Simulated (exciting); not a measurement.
# Nb: 7 runs along one coordinate

System: Nb (1 atom in the cell).
Method: Kohn-Sham DFT of a periodic cell, PBEsol, all-electron LAPW+lo, shipped species files, no spin polarisation (exciting sodium).

The 7 runs differ only in the geometry, by an even scaling of the cell at fixed fractional positions. The structure derives from an entry of the Crystallography Open Database.

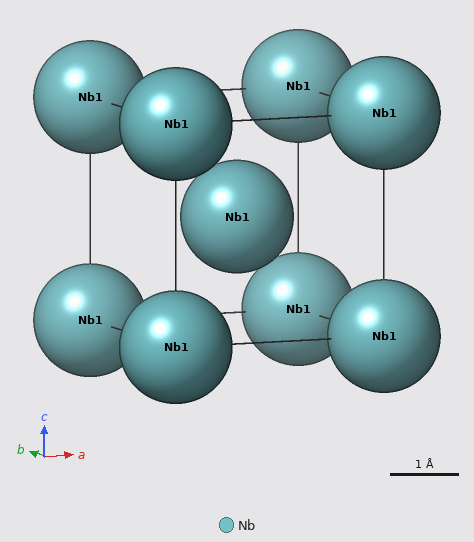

Figure 1. The structure of run 4 (spheres-only view of the cell 2 times as large as that of the calculation, set on its symmetry axes, seen slightly off an axis; atoms are numbered from 1 in the order of the input).

**Input of run 4**
```
<input>
  <title>Nb</title>
  <structure speciespath="./" tshift="false">
    <crystal scale="1">
      <basevect>-3.144409785071 3.144409785071 3.144409785071</basevect>
      <basevect>3.144409785071 -3.144409785071 3.144409785071</basevect>
      <basevect>3.144409785071 3.144409785071 -3.144409785071</basevect>
    </crystal>
    <species speciesfile="Nb.xml" rmt="2.3">
      <atom coord="0.000000000000 0.000000000000 0.000000000000"/>
    </species>
  </structure>
  <groundstate do="fromscratch" ngridk="11 11 11" rgkmax="9" gmaxvr="14" lmaxapw="10" lmaxmat="10" lmaxvr="8" xctype="GGA_PBE_SOL" stype="Fermi Dirac" swidth="0.00183747" nempty="12" ValenceRelativity="iora*" epsengy="1e-05" epspot="1e-05" maxscl="60" tforce="true" outputlevel="normal"/>
  <properties>
    <chargedensityplot>
      <plot3d>
        <box grid="15 15 15">
          <origin coord="0 0 0"/>
          <point coord="1 0 0"/>
          <point coord="0 1 0"/>
          <point coord="0 0 1"/>
        </box>
      </plot3d>
    </chargedensityplot>
    <elfplot>
      <plot3d>
        <box grid="15 15 15">
          <origin coord="0 0 0"/>
          <point coord="1 0 0"/>
          <point coord="0 1 0"/>
          <point coord="0 0 1"/>
        </box>
      </plot3d>
    </elfplot>
    <exccplot>
      <plot3d>
        <box grid="15 15 15">
          <origin coord="0 0 0"/>
          <point coord="1 0 0"/>
          <point coord="0 1 0"/>
          <point coord="0 0 1"/>
        </box>
      </plot3d>
    </exccplot>
  </properties>
</input>
```

Command:
```bash
OMP_NUM_THREADS=1 exciting_smp
```

Run 5 has the same physical settings and fractional positions; its lattice vectors (Å) are:
```
  -1.674970    1.674970    1.674970
   1.674970   -1.674970    1.674970
   1.674970    1.674970   -1.674970
```

**Results, with one run withheld**

```csv
run,volume per atom (Å³),"free energy per atom, from the lowest run given (meV)"
1,17.322,2.36
2,17.691,0.00
3,18.060,6.31
4,18.428,20.25
5,18.797,?
6,19.165,69.33
7,19.534,103.02
```

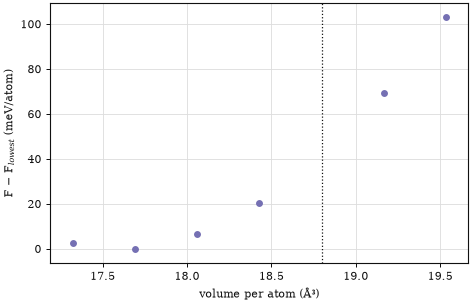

Figure 2. Free energy per atom of the runs given; the dotted line marks run 5.

Fit the runs given and predict run 5.

A cubic polynomial in V^(−2/3) (the Birch–Murnaghan form), fitted to the 6 runs given, misses them by at most 0.07 meV per atom. With x = V^(−2/3) − 0.14380 Å⁻², it reads F = 16.213 − 8306.2 x + 1.0564e+06 x² − 2.1049e+06 x³ (meV per atom). At run 5 it gives 41.57 meV per atom, and the run itself gives 41.48. The fit has its minimum at 17.603 Å³ per atom, where V d²F/dV² gives 182 GPa: the bulk modulus at this level, since symmetry fixes the shape and the positions.

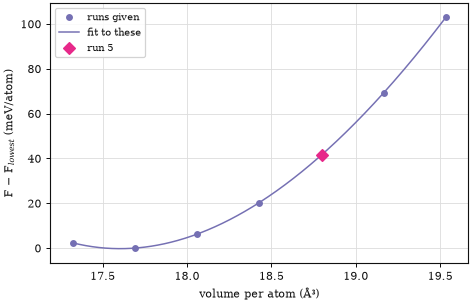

Figure 3. The fit and the withheld run.

**Some lines of the output (run 5)**
```
[...]
 Absolute change in total energy   (target) :  0.603906E-03  ( 0.100000E-04)
 Total energy                               :     -3818.38324403
 Fermi energy                               :         0.41941192
 DOS at Fermi energy (states/Ha/cell)       :        46.83212515
 Absolute change in total energy   (target) :  0.239077E-04  ( 0.100000E-04)
 Total energy                               :     -3818.38324594
 Fermi energy                               :         0.41941189
 DOS at Fermi energy (states/Ha/cell)       :        46.83213699
 Absolute change in total energy   (target) :  0.191612E-05  ( 0.100000E-04)
 Total energy                               :     -3818.38324643
 DOS at Fermi energy (states/Ha/cell)       :        46.83212642
 Absolute change in total energy   (target) :  0.488174E-06  ( 0.100000E-04)
 Total energy                               :     -3818.38324607
 DOS at Fermi energy (states/Ha/cell)       :        46.83212190
```

Wall times: PBEsol equation of state (6 runs), 29 to 35 s each; PBEsol single point, 51 s. They ran on one thread of Intel Xeon at 2.5 GHz (Skylake/Cascade Lake). Each time covers all that its run computed. The hosts were shared, so the times are rough.
